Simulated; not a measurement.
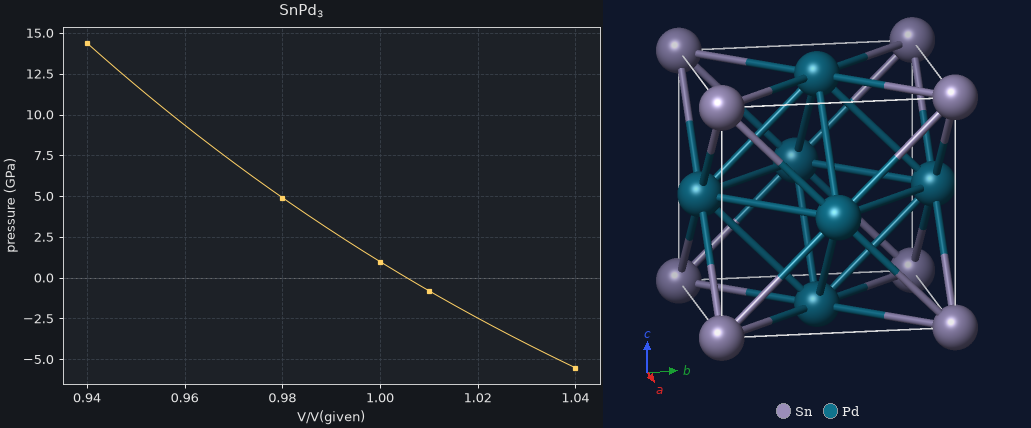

Plotted: pressure against V/V(given) for SnPd₃, space group Pm-3m (No. 221). The conventional cell is drawn beside the plot.

Cell as given: a = 3.967 Å, b = 3.967 Å, c = 3.967 Å, α = 90.00°, β = 90.00°, γ = 90.00°; 4 atoms.

Computed with an electronic-structure code: periodic Kohn-Sham DFT of a crystal at fixed atoms, scaled to the stated factor times the given cell; pressure positive in compression. Level: PBEsol.

- method: frozen-core PAW
- relativity: scalar
- k mesh: 8×8×8
- occupations: Fermi–Dirac
- smearing width: 0.05 eV
- wave cutoff: 420 eV
- PAW set: soft_2

V(given) is 15.61 Å³/atom.

The numbers behind the figure:

| V/V(given) | pressure (GPa) |
| --- | --- |
| 0.94 | 14.4 |
| 0.98 | 4.9 |
| 1.00 | 1.0 |
| 1.01 | −0.8 |
| 1.04 | −5.5 |

Caveats: PAW files made with PBE; field gradient without spin-orbit coupling on heavy atoms; no gap: field gradients move with the k mesh.

Cost: 5 timed runs behind this (inputs of 4 atoms) took 6.3 to 31 s of wall time each (median 8.2 s), on one thread of Arm Neoverse V1. The hosts were shared, and the program was a development build.
